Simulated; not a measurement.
# Energy of Al₃GaN₄ along a strain of the cell

System: Al₃GaN₄ (R3m, 8 atoms in the cell).
Method: DFT PBEsol, scalar-relativistic, plane waves, PAW, no spin polarisation.

The 6 runs differ only in the geometry, by a strain of the cell at fixed fractional positions. Against run 4, the strain is εxx = −0.04 η, εxy = η, εxz = η, εyy = −0.04 η, εyz = η and εzz = −0.04 η. The structure derives from a Materials Project entry.

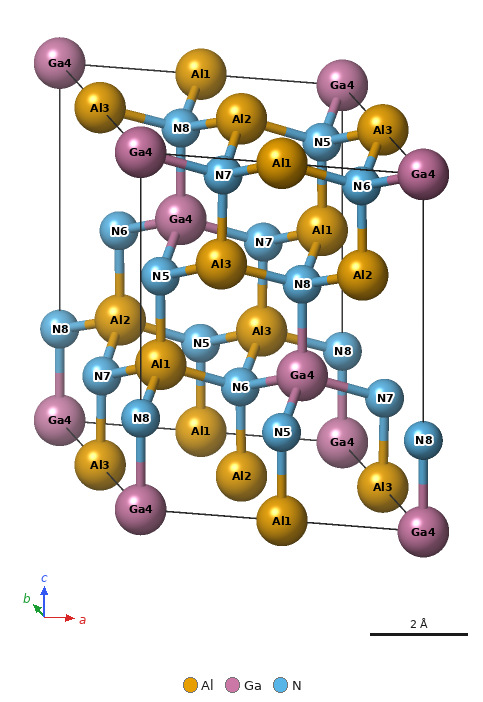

Figure 1. The structure of run 4 (ball-and-stick view of the cell 3 times as large as that of the calculation, set on its symmetry axes, seen slightly off an axis; atoms are numbered from 1 in the order of the input).

## Input of run 4
```yaml
crystal:
  lattice:
    - [4.3630472571, 0.0808706234, 0.0808706234]
    - [0.0808706234, 4.3630472571, 0.0808706234]
    - [0.0808706234, 0.0808706234, 4.3630472571]
  atoms:
    - { symbol: Al, position: [0.5, 0.5, 0.0] }
    - { symbol: Al, position: [0.5, 0.0, 0.5] }
    - { symbol: Al, position: [0.0, 0.5, 0.5] }
    - { symbol: Ga, position: [0.0, 0.0, 0.0] }
    - { symbol: "N", position: [0.7447140287, 0.7447140287, 0.2552859713] }
    - { symbol: "N", position: [0.7447140287, 0.2552859713, 0.7447140287] }
    - { symbol: "N", position: [0.2552859713, 0.7447140287, 0.7447140287] }
    - { symbol: "N", position: [0.2552859713, 0.2552859713, 0.2552859713] }
basis:
  ecutwfc: 520.0
kpoints:
  mp_grid: { grid: [6, 6, 6] }
hamiltonian:
  xc: pbesol
scf:
  occupations: { method: gaussian, width: 0.05 }
output:
  forces: true
  stress: true
  eigenvalues: true
```

Command:
```bash
dft run input.yaml --threads 2 --pin off --max-ram 4096MiB --backend cpu --events-out ev --progress --plain --runs-dir out
```

Run 5 differs from it as follows:
```diff
-    - [4.3630472571, 0.0808706234, 0.0808706234]
-    - [0.0808706234, 4.3630472571, 0.0808706234]
-    - [0.0808706234, 0.0808706234, 4.3630472571]
+    - [4.3630472571, 0.1615208909, 0.1615208909]
+    - [0.1615208909, 4.3630472571, 0.1615208909]
+    - [0.1615208909, 0.1615208909, 4.3630472571]
```

## Results, with one run withheld

| run | strain parameter η (%) | free energy per atom, from the lowest run given (meV) | pressure (GPa) | gap on the mesh (eV) |
| --- | --- | --- | --- | --- |
| 1 | −5.4581 | 140.32 | 11.28 | 2.90 |
| 2 | −3.6421 | 33.13 | 7.51 | 3.12 |
| 3 | −1.8210 | 0.00 | 6.33 | 3.34 |
| 4 | 0.0000 | 30.05 | 7.41 | 3.13 |
| 5 | 1.8161 | ? | ? | ? |
| 6 | 3.6371 | 251.45 | 15.32 | 2.36 |

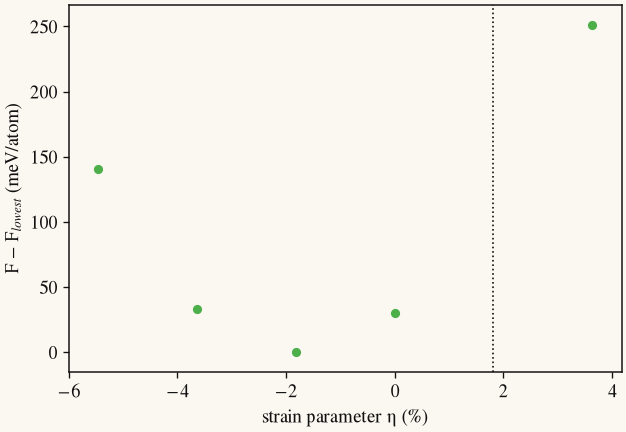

Figure 2. Free energy per atom of the runs given; the dotted line marks run 5.

Fit the runs given and predict run 5.

A cubic polynomial in the coordinate, fitted to the 5 runs given, misses them by at most 0.47 meV per atom. With x = η + 1.4568, it reads F = 0.77976 + 6.9136 x + 9.4982 x² − 0.23476 x³ (meV per atom). At run 5 it gives 116.92 meV per atom, and the run itself gives 115.35. The fit has its minimum at η = −1.8160 %. The gap on the mesh lies between 2.36 eV (run 6) and 3.34 eV (run 3); run 5 has 2.81 eV. These are gaps of this functional on this mesh, which can miss the band edges; they aren't the measured gap.

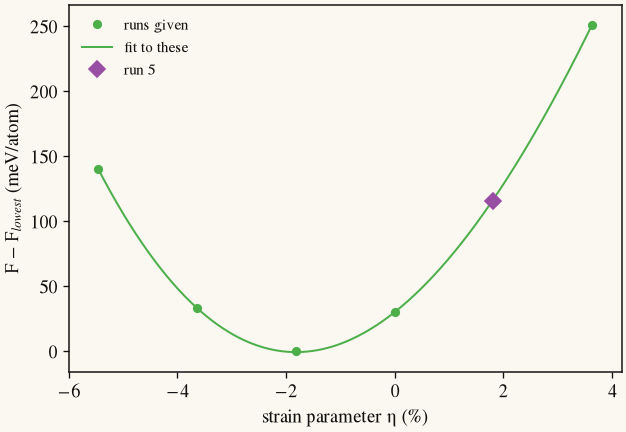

Figure 3. The fit and the withheld run.

## Output, shortened to warnings, some set-up lines, iterations and results (run 5)
```
Basis set: ecut = 520 eV, 2195 PW (Γ), exchange–correlation on 72×72×72 points (8 copies of the dense FFT grid, shifted against one another)
Symmetry: 6 space group operations
k-points: 32 of 216 (time reversal used)
Initial density: superposition of atomic densities (neutral atoms: chi_scale 0, normalization atom), corrected by the library's trained network
[...]
SCF iter   1: F=—  HF=-6839.649273 eV  |F-HF|=—  |Δ(HF+E_count)|=         —  Δρ=1.05e-2  dr2=9.16e-2  ethr=1.77e-3  ⟨swp⟩=7.0  Hψ=4696  notcnv=0  defer=1
SCF iter   2: F=—  HF=-6839.623061 eV  |F-HF|=—  |Δ(HF+E_count)|=   2.62e-2  Δρ=1.88e-3  dr2=2.51e-3  ethr=2.18e-4  ⟨swp⟩=2.4  Hψ=1756  notcnv=0  defer=115
SCF iter   3: F=—  HF=-6839.622633 eV  |F-HF|=—  |Δ(HF+E_count)|=   4.28e-4  Δρ=9.33e-4  dr2=5.63e-4  ethr=5.97e-6  ⟨swp⟩=1.6  Hψ=1008  notcnv=0  defer=84
SCF iter   4: F=—  HF=-6839.622528 eV  |F-HF|=—  |Δ(HF+E_count)|=   1.05e-4  Δρ=1.11e-4  dr2=1.01e-5  ethr=1.34e-6  ⟨swp⟩=2.7  Hψ=1508  notcnv=0  defer=84
SCF iter   5: F=—  HF=-6839.622514 eV  |F-HF|=—  |Δ(HF+E_count)|=   1.42e-5  Δρ=7.68e-5  dr2=3.11e-6  ethr=2.40e-8  ⟨swp⟩=2.0  Hψ=1478  notcnv=0  defer=84
SCF iter   6: F=—  HF=-6839.622512 eV  |F-HF|=—  |Δ(HF+E_count)|=   1.59e-6  Δρ=2.22e-5  dr2=3.44e-7  ethr=7.42e-9  ⟨swp⟩=2.7  Hψ=1533  notcnv=0  defer=84
SCF iter   7: F=-6839.622512 eV  HF=-6839.622512 eV  |F-HF|=4.22e-8  |Δ(HF+E_count)|=   5.15e-8  Δρ=6.72e-6  dr2=3.39e-8  ethr=2.38e-10  ⟨swp⟩=8.9  Hψ=3784  notcnv=0
SCF 1 converged in 7 iterations: F = -6839.622512 eV  dr2 = 3.39e-8
SCF converged after 7 iterations
Free energy (F): -6839.622512 eV
Harris-Foulkes:  -6839.622512 eV  (|F-HF|=4.22e-8)
Internal energy: -6839.622512 eV  (E = F + TS)
E sigma→0 (E₀):  -6839.622512 eV
Fermi energy:    9.539702 eV
--- Per-component energies (eV) ---
  E_band       = 36.203365
  E_kinetic    = 729.232840
  E_local      = -3047.762208  (includes V_loc(G=0)·N_el)
  E_nonlocal   = 645.037995
  E_hartree    = 1338.073122
  E_xc         = -431.650572
  E_vxc        = -458.607752  (∫ρ·V_xc dr)
  E_paw        = -3810.178763  (= ΣΔE_a)
  E_vpaw       = -507.839555  (= ΣTr[D̂ρ^β])
  E_aug_tail   = 0.000023  (compensation charges beyond the density's cutoff)
  E_ewald      = -2263.407739
  E_core_change = 1.032790  (= ΣΔE_core)
  E_smearing   = -0.000000  (= −TS)
  E_closure    = -0.000000  (closes the sum)
  Σ components = -6839.622512   (vs F -6839.622512, Δ=0.00e0)
--- Forces (eV/Å), atoms counted from 1 ---
  atom   1  Al     0.47126494     0.47126494     0.50676397
  atom   2  Al     0.47126494     0.50676397     0.47126494
  atom   3  Al     0.50676397     0.47126494     0.47126494
  atom   4  Ga     0.51898917     0.51898917     0.51898917
  atom   5  N     -0.51170165    -0.51170165    -0.53977765
  atom   6  N     -0.51170165    -0.53977765    -0.51170165
  atom   7  N     -0.53977765    -0.51170165    -0.51170165
  atom   8  N     -0.40514675    -0.40514675    -0.40514675
  max |Σ_I F_I| component: 4.47e-5 eV/Å
--- Stress (GPa, compression-positive) ---
       10.454811     -15.667081     -15.667081
      -15.667081      10.454811     -15.667081
      -15.667081     -15.667081      10.454811
  P = ⅓ Tr σ = 10.4548 GPa (104.548 kbar)
```

Time and hardware: 6 timed runs behind this (PBEsol single point; inputs of 8 atoms) took 6 to 9.6 s of wall time each (median 9.4 s), on 2 threads of Arm Neoverse N1. The hosts were shared with other jobs. The program was a development build.
